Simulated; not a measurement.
System: TaN, space group P6_3mc (No. 186).

Structure:
```
Ta N
1.0
     3.15419    0.00000    0.00000
    -1.57710    2.73161    0.00000
     0.00000    0.00000    6.09970
Ta N
2 2
Direct
  0.33333 0.66667 0.03011
  0.66667 0.33333 0.53011
  0.33333 0.66667 0.35489
  0.66667 0.33333 0.85489
```

Computed with an electronic-structure code: harmonic phonon frequencies at the zone centre with atoms at rest in the given cell, without the long-range term of polar modes, the three translations left out, imaginary frequencies are negative; plane waves with PAW datasets, Γ-centred k mesh. Level: PBE, no spin polarisation.

wave cutoff 420 eV; k mesh 18×18×8; occupations Fermi–Dirac; smearing width 0.15 eV; pressure 0 GPa; phonon method linear response.

What does the calculation give for the zone-centre optical phonon frequencies (the three acoustic modes are left out)?

No frequency is imaginary, so the structure is stable to these displacements (zone-boundary modes weren't tested here). The highest mode lies at 636.5 cm⁻¹. The optical modes lie at 84.8 (×2), 169.2, 352.1 (×2), 468.2 (×2), 558.4, 636.5 cm⁻¹.

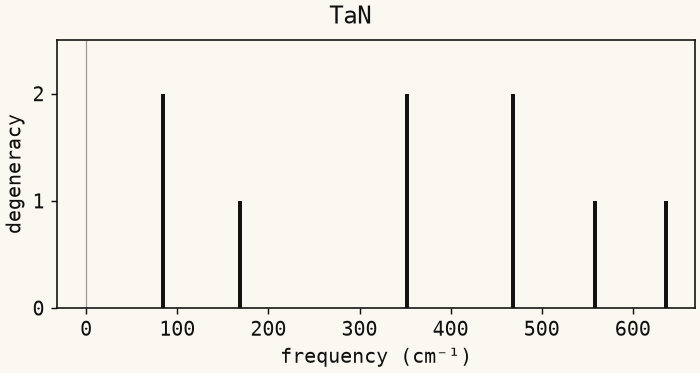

Keep in mind: metal sensitive to the k mesh.

Timing: a run of the PBE phonon calculation behind this needed 12 min on one thread of Intel Xeon Platinum 8375C (Ice Lake), with a peak memory of 2.2 GiB. Launch command: `dft run input.yaml --threads 1 --pin off --max-ram 3072MiB --backend cpu --events-out ev --progress --plain --runs-dir out`. The host was shared, so the time is rough. The program was a development build.
